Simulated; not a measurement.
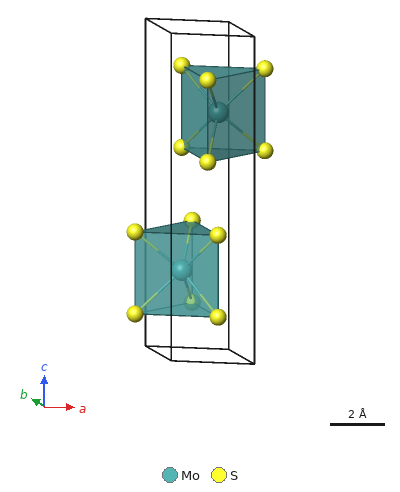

*The structure (polyhedral view of the cell of the calculation, seen slightly off an axis; polyhedra are completed across the faces of the cell).*

Run report: MoS$_{2}$, Wannier-function calculation

The run: Wannier-function calculation of MoS$_{2}$ (P6₃/mmc, 6 atoms in the cell). Method and program: maximally localised Wannier functions of PBE bands, plane waves, PAW, no spin polarisation.

The structure derives from an entry of the Crystallography Open Database. The geometry comes from this level: r2scan-rvv10. It belongs to a series of runs on one base structure; here: metal d and anion p, disentangled.

Output
```
scf.n_extra_bands = 22 over 26 filled bands (N_el = 52.0): the run solves 48 bands
Engine: dft, aarch64-unknown-linux-gnu
Pseudopotentials: kind: paw
Pseudopotential: Mo, paw, valence charge 14, recommended cutoff 420 eV (normal), Mo.paw
Pseudopotential: S, paw, valence charge 6, recommended cutoff 420 eV (normal), S.paw
Functional definition: PBE
  parameter kappa = 0.804
  parameter beta = 0.06672455060314922
  exchange = pbe_x(kappa = kappa, mu = beta*pi^2/3)
  correlation = pbe_c(beta = beta)
Crystal: 6 atoms, lattice volume = 108.431 Å³
Basis set: ecut = 420 eV, 2105 PW (Γ)
Bands: 48, of which v1, the nominal top of the filled ones, is band 26 counted from 1 (25 counted from 0)
Symmetry: 24 space group operations
Space group: P63/mmc (ITA 194), of the structure as read, at distance tolerance 4.8e-5 Å
k-points: 24 of 162
Non-local potential: Mo, projectors of the file, l = 0: 3, l = 1: 2, l = 2: 2, l = 3: 1
Non-local potential: S, projectors of the file, l = 0: 2, l = 1: 2, l = 2: 2
PAW form: soft (Blöchl's): semilocal exchange-correlation on the pseudo side does not see the compensation charge
PAW one-centre angular grid: Mo, 590 points (default); XC on 64 Gauss nodes
PAW one-centre angular grid: S, 110 points (default); XC on 64 Gauss nodes
Initial density: superposition of atomic densities (neutral atoms: chi_scale 0, normalization atom), corrected by the library's trained network
Initial wavefunctions: pseudopotential atomic-orbital guess
Functional: x = pbe(κ = 0.804, μ = 0.2195149727645171), c = pbe(β = 0.06672455060314922)
SCF iter   1: F=—  HF=-13525.545283 eV  |F-HF|=—  |Δ(HF+E_count)|=         —  Δρ=5.43e-3  dr2=7.18e-3  ethr=1.77e-3  ⟨swp⟩=5.0  Hψ=4082  notcnv=0  defer=460
preconditioner: auto → Resta (q_TF=auto, 2.414 Å⁻¹)  ε∞=3.8  [insulator: Δε(μ)=1.012 eV  Ē_g=12.766 eV  n_scr=26 (ndim 8)  ℏωp=21.4 eV  f_vac=0.022  ε∞_Penn≈3.8]
SCF iter   2: F=—  HF=-13525.554355 eV  |F-HF|=—  |Δ(HF+E_count)|=   9.07e-3  Δρ=3.07e-3  dr2=2.36e-3  ethr=1.38e-5  ⟨swp⟩=2.0  Hψ=1786  notcnv=0  defer=478
SCF iter   3: F=—  HF=-13525.559344 eV  |F-HF|=—  |Δ(HF+E_count)|=   4.99e-3  Δρ=9.78e-4  dr2=2.88e-3  ethr=4.53e-6  ⟨swp⟩=2.0  Hψ=1238  notcnv=0  defer=478
SCF iter   4: F=—  HF=-13525.558988 eV  |F-HF|=—  |Δ(HF+E_count)|=   3.56e-4  Δρ=1.38e-4  dr2=2.93e-5  ethr=4.53e-6  ⟨swp⟩=2.0  Hψ=934  notcnv=0  defer=478
SCF iter   5: F=—  HF=-13525.558999 eV  |F-HF|=—  |Δ(HF+E_count)|=   1.07e-5  Δρ=6.65e-5  dr2=4.43e-6  ethr=5.63e-8  ⟨swp⟩=2.1  Hψ=1109  notcnv=0  defer=338
SCF iter   6: F=—  HF=-13525.559003 eV  |F-HF|=—  |Δ(HF+E_count)|=   4.52e-6  Δρ=1.43e-5  dr2=7.52e-7  ethr=8.51e-9  ⟨swp⟩=2.0  Hψ=1168  notcnv=0  defer=338
SCF iter   7: F=-13525.559003 eV  HF=-13525.559003 eV  |F-HF|=2.74e-8  |Δ(HF+E_count)|=   5.13e-8  Δρ=3.73e-6  dr2=4.56e-8  ethr=1.92e-10  ⟨swp⟩=10.8  Hψ=6718  notcnv=0
SCF 1 converged in 7 iterations: F = -13525.559003 eV  dr2 = 4.56e-8
  greatest PAW one-centre occupation: 0.998 electrons in one spin orbital (limit 2), on the Mo atom at site 1 (counted from 0), in its partial waves of l = 0
NSCF: frozen V_eff on 93 k-points
NSCF: frozen V_eff on 18 k-points
the Wannier pass solved 18 of the 72 points of its mesh, and has the states at the others by symmetry: states obtained by the crystal's operations at points that were solved too leave a residual of 3.11e-13 eV (read by the count's bands and the next), within 8.33e-6 eV
NSCF: frozen V_eff on 18 k-points
the Wannier pass solved 18 of the 72 points of its mesh, and has the states at the others by symmetry: states obtained by the crystal's operations at points that were solved too leave a residual of 4.89e-13 eV (read by the count's bands and the next), within 8.33e-6 eV
SCF converged after 7 iterations
Free energy (F): -13525.559003 eV
Harris-Foulkes:  -13525.559003 eV  (|F-HF|=2.74e-8)
Internal energy: -13525.559003 eV  (E = F + TS)
E sigma→0 (E₀):  -13525.559003 eV
Fermi energy:    10.705174 eV
--- Per-component energies (eV) ---
  E_band       = -322.588852
  E_kinetic    = 1312.577535
  E_local      = -4028.237206  (includes V_loc(G=0)·N_el)
  E_nonlocal   = 398.399591
  E_hartree    = 1555.890261
  E_xc         = -757.264430
  E_vxc        = -810.361370  (∫ρ·V_xc dr)
  E_paw        = -8803.102713  (= ΣΔE_a)
  E_vpaw       = -306.735040  (= ΣTr[D̂ρ^β])
  E_aug_tail   = 0.000075  (compensation charges beyond the density's cutoff)
  E_ewald      = -3203.822117
  E_smearing   = -0.000000  (= −TS)
  E_closure    = -0.000000  (closes the sum)
  Σ components = -13525.559003   (vs F -13525.559003, Δ=0.00e0)
--- Band table (eV; the first three rows and the last of 24) ---
  k-point 0: bands = ["-50.8103", "-50.8103", "-24.9566", "-24.9564", "-24.7408", "-24.7408", "-24.7408", "-24.7408", "-4.2366", "-4.0072", "-2.9833", "-2.6002", "3.8907", "4.8265", "7.3183", "7.3839", "7.3839", "7.3949", "7.3949", "8.4927", "8.4927", "8.5316", "8.5316", "9.4589", "9.6157", "10.7052", "12.8061", "12.8061", "12.8290", "12.8290", "13.0059", "13.0059", "13.1536", "13.1536", "16.2049", "16.3314", "18.8063", "19.1026", "19.2725", "20.5855", "20.5855", "20.6046", "20.9473", "20.9473", "22.3266", "22.4073", "22.4073", "23.0811"]
  k-point 1: bands = ["-50.8103", "-50.8103", "-24.9565", "-24.9565", "-24.7408", "-24.7408", "-24.7408", "-24.7408", "-4.1364", "-4.1364", "-2.7794", "-2.7794", "4.2916", "4.2916", "7.3893", "7.3893", "7.3893", "7.3893", "8.1820", "8.1820", "8.5121", "8.5121", "8.5121", "8.5121", "10.4350", "10.4350", "12.8119", "12.8119", "12.8119", "12.8119", "13.0851", "13.0851", "13.0851", "13.0851", "16.2752", "16.2752", "19.0272", "19.0272", "19.6944", "19.6944", "20.7554", "20.7554", "20.7554", "20.7554", "22.7117", "22.7117", "22.7117", "22.7117"]
  k-point 2: bands = ["-50.8058", "-50.8058", "-24.9475", "-24.9474", "-24.7870", "-24.7870", "-24.7513", "-24.7513", "-4.0524", "-3.8256", "-2.8988", "-2.5360", "4.0974", "5.0252", "6.9463", "6.9904", "7.0157", "7.5702", "7.5894", "7.8802", "8.2101", "8.2557", "8.6697", "9.6148", "9.6385", "10.3578", "12.6098", "12.6201", "12.7200", "12.7918", "12.8546", "12.9687", "13.0884", "13.1611", "17.0199", "17.1415", "19.1279", "19.4871", "19.9804", "20.2247", "20.5788", "20.6575", "21.1537", "21.3434", "21.5182", "22.0606", "22.0687", "22.4202"]
  k-point 23: bands = ["-50.7663", "-50.7663", "-25.0312", "-25.0312", "-24.9861", "-24.9861", "-24.8684", "-24.8684", "-1.9525", "-1.9525", "-1.8804", "-1.8804", "4.5657", "4.5657", "5.3778", "5.3778", "5.9287", "5.9287", "6.3074", "6.3074", "7.2620", "7.2620", "7.8648", "7.8648", "10.0038", "10.0038", "11.7176", "11.7176", "13.0606", "13.0606", "13.6005", "13.6005", "14.8874", "14.8874", "17.3229", "17.3229", "17.9716", "17.9716", "19.4779", "19.4779", "21.5843", "21.5843", "21.8407", "21.8407", "22.4555", "22.4555", "22.7336", "22.7336"]
Wannier search: line search 1 of at most 3000: gauge-dependent spread (as the search counts it) 1.8728997 Å², largest recent change 6.3e-1 Å² and fall left 3.4e-4 Å² against conv_tol 1.0e-8 Å², 0 stops escaped
WARN: [file] 306 periodic images of 298 elements of H(R) lie 4.88e-4 to 1.95e-3 Å beyond their element's nearest image, near the 9.77e-4 Å window within which an element is shared among its images; whether they share it moves the interpolated H(k) by 7.1e-3 eV (Frobenius norm, root mean square over the Brillouin zone); at the model's own mesh points H(k) does not change
```

File wannier.spreads.toml
```
omega_i_ang2 = 32.328805189604005
omega_d_ang2 = 0.035258141373010206
omega_od_ang2 = 1.8241487718517189
omega_total_ang2 = 34.188212102828736
least_projectability = 0.5269533560484296
b_vectors_match_mmn = true
n_iter = 74
converged = true
rejected_fitted_steps = 2
dis_converged = true
dis_n_iter = 66
dis_n_moved = 0
dis_level_miss = 0.0022880919997461304

[[wannier]]
r = [0.08749786340462314, 1.8825389857613362, 3.108958220484209]
spread = 1.520272482448787

[[wannier]]
r = [1.674024716120992, 0.8653698428448665, 9.326906657595789]
spread = 1.5202903587814092

[[wannier]]
r = [1.498983094241708, 0.8653583731799767, 9.326954766205448]
spread = 1.5203053250012033

[[wannier]]
r = [-0.0875233636401992, 1.8825707773937053, 3.108999728509736]
spread = 1.520310120379877

[[wannier]]
r = [1.5865168649879162, 1.0172410043725144, 9.32692669426734]
spread = 1.5204650611584043

[[wannier]]
r = [0.000015059253020358782, 1.7306604272580537, 3.108971680657694]
spread = 1.5204780917744447

[[wannier]]
r = [-0.002076306310263268, 1.8602670540957638, 3.108977713259199]
spread = 1.5388527294745593

[[wannier]]
r = [1.5853458062973396, 0.8875928704805421, 9.326930222174711]
spread = 1.5388556080202704

[[wannier]]
r = [1.5877149603358325, 0.9438617200740774, 9.326928008537799]
spread = 1.5389499950299381

[[wannier]]
r = [0.00214997028415084, 1.8041059800922232, 3.1089747947509228]
spread = 1.5389528380991226

[[wannier]]
r = [1.5899250508467213, 0.921994377753691, 4.622482256953651]
spread = 1.5503883067161297

[[wannier]]
r = [0.0046345647288649145, 1.825918490372493, 10.840451563227928]
spread = 1.5504353340589887

[[wannier]]
r = [1.5812366660549602, 0.9219966866070075, 1.595443100662368]
spread = 1.5504750251919157

[[wannier]]
r = [-0.005492604613117341, 1.8259223115814636, 7.8133921403042175]
spread = 1.5504831823331102

[[wannier]]
r = [0.001912230147810947, 1.8406367543062851, 7.813362716285706]
spread = 1.550712140091619

[[wannier]]
r = [1.588319871334038, 0.9071266051616861, 1.595406075150803]
spread = 1.5507200467082232

[[wannier]]
r = [-0.001542258380704674, 1.8411806542586464, 10.840510229527668]
spread = 1.5507598182859113

[[wannier]]
r = [1.5854313967308538, 0.9061659266638636, 4.622573327850877]
spread = 1.550806209039461

[[wannier]]
r = [0.003370780821552321, 1.829455755919281, 7.677621659130676]
spread = 1.6264244320206842

[[wannier]]
r = [-0.0029157379307537634, 1.8289469897032087, 10.976237336823058]
spread = 1.6264247372116074

[[wannier]]
r = [1.5897683649444705, 0.918601274092745, 1.4596687859224442]
spread = 1.6264247907613623

[[wannier]]
r = [1.5843037391700847, 0.9195076955184862, 4.758285008925376]
spread = 1.6264254702428182

[[curvature_check]]
after_line_search = 15
omega_tilde_before_ang2 = 1.8668763159276787
krylov_steps = 82
lowest_ritz_value_ang2 = -0.014958013083073533
residual_ang2 = 5.26168506240317e-17
settled = true
first_negative_step = 4
curvature_along_ang2 = -0.014957608435975163
angle_rad = 0.7648511720168868
omega_tilde_after_ang2 = 1.860247872814855
outcome = "escaped"

[[curvature_check]]
after_line_search = 28
omega_tilde_before_ang2 = 1.8594082404121768
krylov_steps = 82
lowest_ritz_value_ang2 = -1.345114759548031e-5
residual_ang2 = 4.373247985507613e-14
settled = true
first_negative_step = 20
curvature_along_ang2 = -9.84898311081406e-6
angle_rad = 0.0448962554596823
omega_tilde_after_ang2 = 1.8594082125613116
outcome = "escaped"

[[curvature_check]]
after_line_search = 33
omega_tilde_before_ang2 = 1.859408198684624
krylov_steps = 83
lowest_ritz_value_ang2 = -1.2772243008439872e-5
residual_ang2 = 8.165050395948667e-14
settled = true
first_negative_step = 20
curvature_along_ang2 = -8.642195277006696e-6
angle_rad = 0.05917952122093492
omega_tilde_after_ang2 = 1.859408075414358
outcome = "escaped"

[[curvature_check]]
after_line_search = 39
omega_tilde_before_ang2 = 1.8594080375980693
krylov_steps = 83
lowest_ritz_value_ang2 = -1.1107609257864178e-5
residual_ang2 = 5.785295600966333e-14
settled = true
first_negative_step = 21
curvature_along_ang2 = -3.8883289267663164e-6
angle_rad = 0.06367041034200999
omega_tilde_after_ang2 = 1.8594078543123402
outcome = "escaped"

[[curvature_check]]
after_line_search = 46
omega_tilde_before_ang2 = 1.8594077971288234
krylov_steps = 82
lowest_ritz_value_ang2 = -9.783100288714278e-6
residual_ang2 = 2.4358145483731147e-14
settled = true
first_negative_step = 22
curvature_along_ang2 = -9.32391437576564e-6
angle_rad = 0.06077897826475712
omega_tilde_after_ang2 = 1.8594077155168014
outcome = "escaped"

[[curvature_check]]
after_line_search = 52
omega_tilde_before_ang2 = 1.8594076826056796
krylov_steps = 83
lowest_ritz_value_ang2 = -9.650792016361669e-6
residual_ang2 = 3.921490165190353e-16
settled = true
first_negative_step = 21
curvature_along_ang2 = -9.509198041695227e-6
angle_rad = 0.06440959439527594
omega_tilde_after_ang2 = 1.859407562154378
outcome = "escaped"

[[curvature_check]]
after_line_search = 58
omega_tilde_before_ang2 = 1.8594075274193784
krylov_steps = 83
lowest_ritz_value_ang2 = -6.14620423255338e-6
residual_ang2 = 3.895770362188233e-14
settled = true
first_negative_step = 22
curvature_along_ang2 = -6.103202708932147e-6
angle_rad = 0.0751118114622826
omega_tilde_after_ang2 = 1.8594073459408569
outcome = "escaped"

[[curvature_check]]
after_line_search = 74
omega_tilde_before_ang2 = 1.859406913224729
krylov_steps = 84
lowest_ritz_value_ang2 = 1.073979777768749e-6
residual_ang2 = 7.682036825631535e-15
settled = true
outcome = "no-negative-curvature"
```

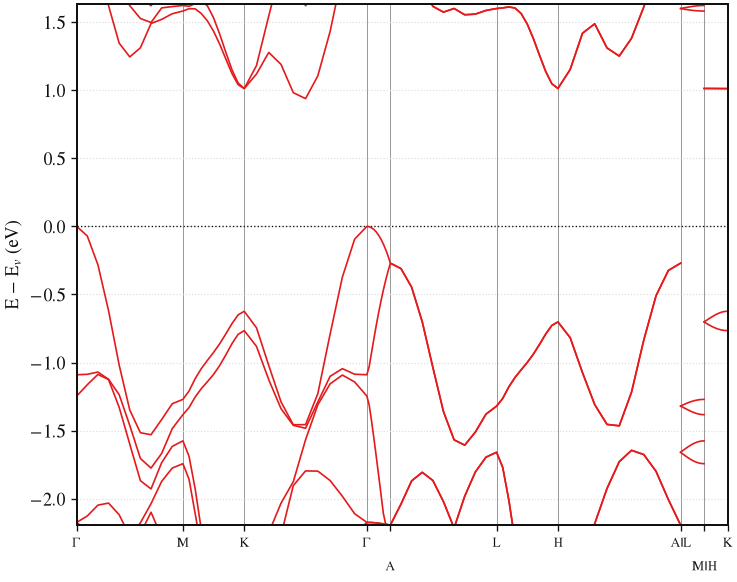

*Band structure along Γ–M–K–Γ–A–L–H–A|L–M|H–K, with energies from the valence-band top.*

There is a gap of 0.94 eV on this path, indirect, from Γ to between K and Γ.

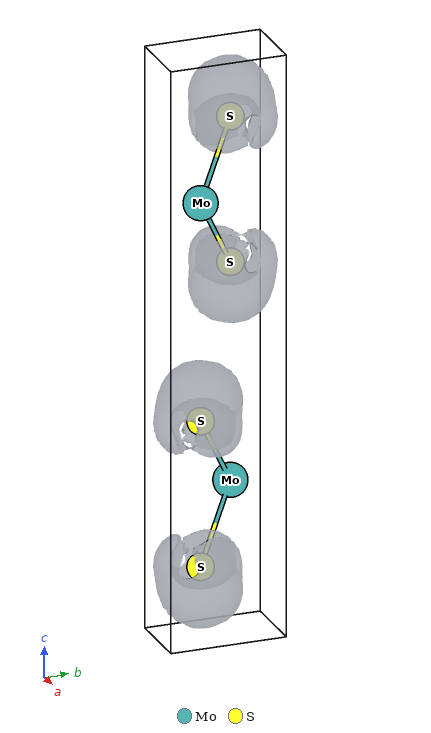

*Isosurface of the electron localisation function at 0.8 (grey), seen slightly off an axis. Only the valence region is drawn (cores and ρ < 0.01 e/Å³ removed). Sticks mark near contacts. The outline is the cell set on symmetry axes.*

Along the contacts the grid gives the following. Mo–S (2.40 Å): the ELF is about 0.45 at the midpoint. The plotted fields are those of the smooth pseudo-waves, so they aren't physical inside the PAW spheres.

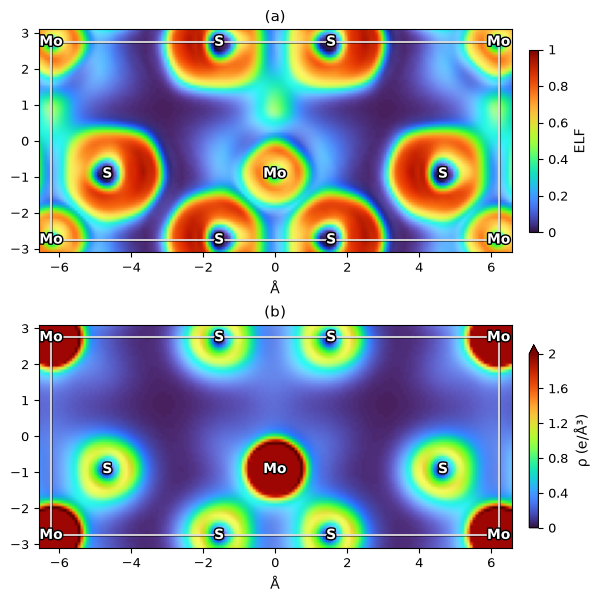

*(a) ELF; (b) valence pseudo-density on the (110) plane of the conventional cell.*

The plane passes through Mo and S nuclei. Mo–S (2.40 Å): ρ is about 0.61 e/Å³ halfway; the ELF is about 0.45 at the midpoint. Away from the nuclei the density in this plane falls to 0.01 e/Å³ at its lowest. The strong features right at Mo lie inside the PAW spheres (semicore, d or f shells) and say nothing about bonding.

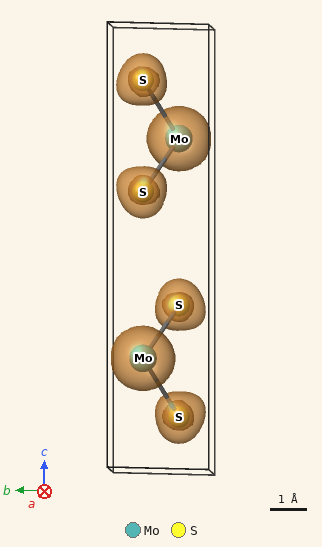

*Isosurface of the valence pseudo-density at 1 e/Å³ (orange), seen at an oblique angle. Sticks mark near contacts. The outline is the cell set on symmetry axes.*

At this value the density breaks into separate islands; it holds about 45 % of the electrons treated as valence (semicore included). It is pinched off along the Mo–S (2.40 Å) contacts. On the grid the lowest density along these lines, outside the cores, is 0.61 e/Å³ (Mo–S, 2.40 Å).

The run was set up as follows.

Input file
```yaml
crystal:
  lattice:
    - [3.1730194941, 0.0, 0.0]
    - [-1.586509747, 2.7479154886, 0.0]
    - [0.0, 0.0, 12.4359056939]
  atoms:
    - { symbol: Mo, position: [0.3333333333, 0.6666666667, 0.25] }
    - { symbol: Mo, position: [0.6666666667, 0.3333333333, 0.75] }
    - { symbol: S, position: [0.3333333333, 0.6666666667, 0.6249005388] }
    - { symbol: S, position: [0.6666666667, 0.3333333333, 0.1249005388] }
    - { symbol: S, position: [0.3333333333, 0.6666666667, 0.8750994612] }
    - { symbol: S, position: [0.6666666667, 0.3333333333, 0.3750994612] }
kpoints:
  mp_grid: { grid: [9, 9, 2] }
  band_path:
    path:
      - [[0.0, 0.0, 0.0], [0.5, -1.244012651745e-17, 0.0], [0.3333333333333, 0.3333333333333, 0.0], [0.0, 0.0, 0.0], [0.0, 0.0, 0.5], [0.5, -1.244012651745e-17, 0.5], [0.3333333333333, 0.3333333333333, 0.5], [0.0, 0.0, 0.5]]
      - [[0.5, -1.244012651745e-17, 0.5], [0.5, -1.244012651745e-17, 0.0]]
      - [[0.3333333333333, 0.3333333333333, 0.5], [0.3333333333333, 0.3333333333333, 0.0]]
    npoints: 10
hamiltonian:
  xc: pbe
scf:
  occupations: { method: fixed }
  n_extra_bands: 22
output:
  forces: false
  stress: false
  eigenvalues: true
  wannier:
    kmesh: [6, 6, 2]
    projections: [{ species: Mo, l: d, shell: 4 }, { species: S, l: p, shell: 3 }]
    minimise: true
    write_hr: true
    conv_tol: 1.0e-08
    max_iter: 3000
    disentanglement: { window: [0.71, 20.71], frozen_window: [4.71, 12.71] }
  write_density: true
  write_potential: true
  elf: true
  volumetric_format: npy
```

File wannier.win
```
! dft wannier90 interface
! projections by site (counted from 0) and shell: 0 4D, 1 4D, 2 3P, 3 3P, 4 3P, 5 3P
! states of the run's bands (counted from 1): 1-43
num_bands = 43
num_wann  = 22
num_iter  = 2000
conv_tol = 1e-8
conv_window = 5
dis_win_min = 0.71
dis_win_max = 20.71
dis_froz_min = 4.71
dis_froz_max = 12.71
dis_num_iter = 10000
guiding_centres = true
write_hr = true

begin unit_cell_cart
Ang
        3.173019494103552  -2.8867494447603828e-11                      0.0
       -1.586509747026776       2.7479154886113575                      0.0
                      0.0                      0.0            12.4359056939
end unit_cell_cart

begin atoms_frac
Mo        0.3333333333333333       0.6666666666666666                     0.25
Mo        0.6666666666666666       0.3333333333333333                     0.75
S         0.3333333333333333       0.6666666666666666             0.6249005388
S         0.6666666666666666       0.3333333333333333             0.1249005388
S         0.3333333333333333       0.6666666666666666             0.8750994612
S         0.6666666666666666       0.3333333333333333             0.3750994612
end atoms_frac

mp_grid = 6 6 2
```

Launch command:
```bash
dft run input.yaml --threads 4 --pin off --max-ram 5529MiB --backend cpu --events-out ev --progress --plain --runs-dir out
```

Summary

```tsv
quantity	value
outcome	converged
space group (tolerance 0.01 Å)	P6₃/mmc (194)
electrons treated	52
free energy	−13525.5590 eV
total spread of the Wannier functions	34.188 Å²
Fermi energy	10.705 eV
gap on the k-point mesh	1.01 eV
hardware	4 threads of Arm Neoverse N1, 98 GiB of memory available, shared host
wall time	27 s (CPU time 96 s)
peak memory	0.54 GiB
```
